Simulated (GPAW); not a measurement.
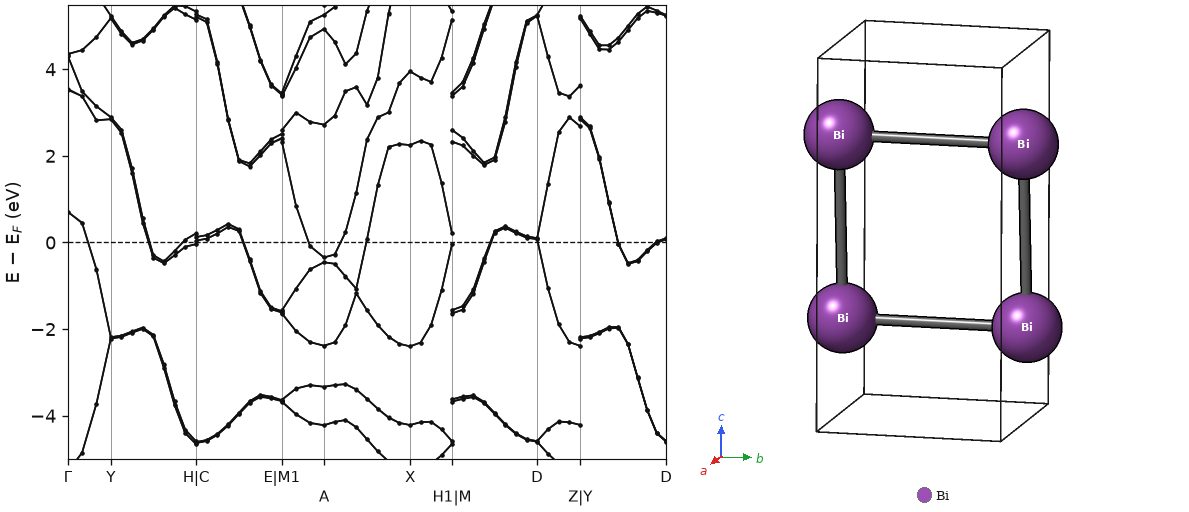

Band structure, beside the structure. Energies are counted from the Fermi level.

The GPAW input:

```python
import numpy as np
from ase import Atoms
from ase.dft.bandgap import bandgap
from ase.io import write
from ase.units import GPa
from gpaw import GPAW, PW, setup_paths
from gpaw.spinorbit import soc_eigenstates

setup_paths.insert(0, '.')

atoms = Atoms(['Bi', 'Bi'],
              cell=[[3.238376246, 0.0, 0.0],
                    [0.0, 3.22164332, 0.0],
                    [-0.0804548793, 0.0, 6.4438887882]],
              scaled_positions=[[0.54424725, 0.0, 0.74957789],
                                [0.45575275, 0.0, 0.25042211]],
              pbc=True)

calc = GPAW(mode=PW(600),
            xc='PBEsol',
            kpts={'size': (8, 8, 4), 'gamma': True},
            occupations={'name': 'fermi-dirac', 'width': 0.05},
            nbands=25,
            convergence={'density': 1e-05, 'energy': 1e-05},
            maxiter=150,
            txt='gpaw.txt')
atoms.calc = calc
energy = atoms.get_potential_energy()
forces = atoms.get_forces()
stress = atoms.get_stress()
calc.write('gs.gpw')
write('result.traj', atoms)
print(f'Energy: {energy:.6f} eV')
print('Forces (eV/A):')
print(forces.round(4))
print('Stress (GPa):', (stress / GPa).round(3))
print('Fermi level:', round(calc.get_fermi_level(), 4), 'eV')
print(f'Gap: {bandgap(calc)[0]:.4f} eV, direct: {bandgap(calc, direct=True)[0]:.4f} eV')

path = atoms.cell.bandpath('GYHCEM1AXH1,MDZ,YD', npoints=60, eps=1e-4)
bs_calc = calc.fixed_density(kpts=path, symmetry='off', nbands=40,
                             convergence={'bands': 'CBM+6.0', 'eigenstates': 1e-6}, txt='bands.txt')
bs = bs_calc.band_structure()
bs.write('bs.json')
print(f'Gap on the path: {bandgap(bs_calc)[0]:.4f} eV')

soc = soc_eigenstates(bs_calc, theta=90, phi=45)
np.savetxt('soc_bands.dat', soc.eigenvalues(), fmt='%.4f')
mesh = soc_eigenstates('gs.gpw', theta=90, phi=45)
np.savetxt('soc_mesh.dat', mesh.eigenvalues(), fmt='%.4f')
print('Fermi level with spin-orbit coupling:', round(mesh.fermi_level, 4), 'eV')
```

System: Bi, space group P2/m (No. 10), 2 atoms in the cell.

Level of theory: PBEsol, PAW data sets generated in the run's folder for this functional, spin-orbit coupling, no magnetisation, 8×8×4 k mesh, 600 eV cutoff, Fermi-Dirac smearing of 0.05 eV; code GPAW 26.7.0.

Is there a gap at the Fermi level?

A metal: 8 spinor bands cross the Fermi level along this path (the two partners of a degenerate pair count as two).

Which levels at D lie nearest to the Fermi level?

At D the nearest levels lie 4.59 eV below and 0.07 eV above the Fermi level.

Spin-orbit coupling was added after a scalar SCF, so levels and gaps hold it while energy, forces, pressure and moments don't. This program's spin-orbit splittings come out too wide for heavy elements. The k mesh is thin for a metal, so its Fermi level is uncertain. This isn't the form of Bi at room conditions, which is rhombohedral. Bands are joined in order of energy, so crossings between the computed points show as kinks or gaps. In reduced coordinates of the cell that was run, Y is (0, 0, 0.5), H is (−0.497, 0, 0.512), C is (−0.5, 0, 0.5), E is (−0.5, 0.5, 0.5), M1 is (−0.503, 0.5, 0.488), A is (−0.5, 0.5, 0), X is (−0.5, 0, 0), H1 is (−0.503, 0, 0.488), M is (−0.497, 0.5, 0.512), D is (0, 0.5, 0.5) and Z is (0, 0.5, 0).

The PBEsol band structure behind this (2 atoms in its input) took 1.9 min on one thread of Arm Neoverse V1. The host was shared, so the time is rough.
